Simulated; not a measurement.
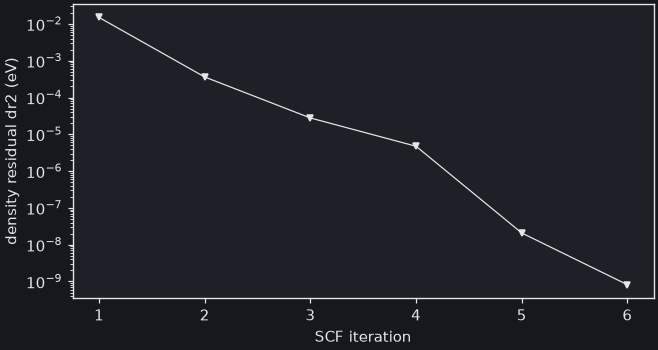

The plot shows the SCF iterations of a calculation: density residual dr2. The starting density is a sum of atomic densities corrected by a trained network.

InP (2 atoms in the cell), run with an electronic-structure code.

```
crystal:
  lattice:
    - [0.0, 2.7270112655, 2.7270112655]
    - [2.7270112655, 0.0, 2.7270112655]
    - [2.7270112655, 2.7270112655, 0.0]
  atoms:
    - { symbol: In, position: [0.0, 0.0, 0.0] }
    - { symbol: P, position: [0.75, 0.75, 0.75] }
basis:
  ecutwfc: 420
kpoints:
  mp_grid: { grid: [10, 9, 11] }
hamiltonian:
  xc: pbesol
scf:
  occupations: { method: fixed }
  max_iter: 100
output:
  forces: true
  eigenvalues: true
  stress: true
```

Run as:
```bash
dft run input.yaml --threads 1 --pin off --max-ram 3072MiB --backend cpu --events-out ev --progress --plain --runs-dir out
```

> Was self-consistency reached?

Converged, in 6 iterations. The residual falls at every step. The program put off closing at iteration 5, as it still lacked some of its checks.

> What is the residual at the start and at the end?

It starts near 0.01 and ends near 8 × 10⁻¹⁰ eV.

> Is anything amiss with this input?

The input holds an odd setting (a mesh that breaks the symmetry). The SCF closed; whether the result suffers isn't judged here.

Time and hardware: the run behind this (2 atoms in its input) needed 26 s (wall time) on one thread of Intel Xeon Platinum 8259CL (Skylake/Cascade Lake), with a peak memory of 0.59 GiB. The host was shared with other jobs. The program was a development build.
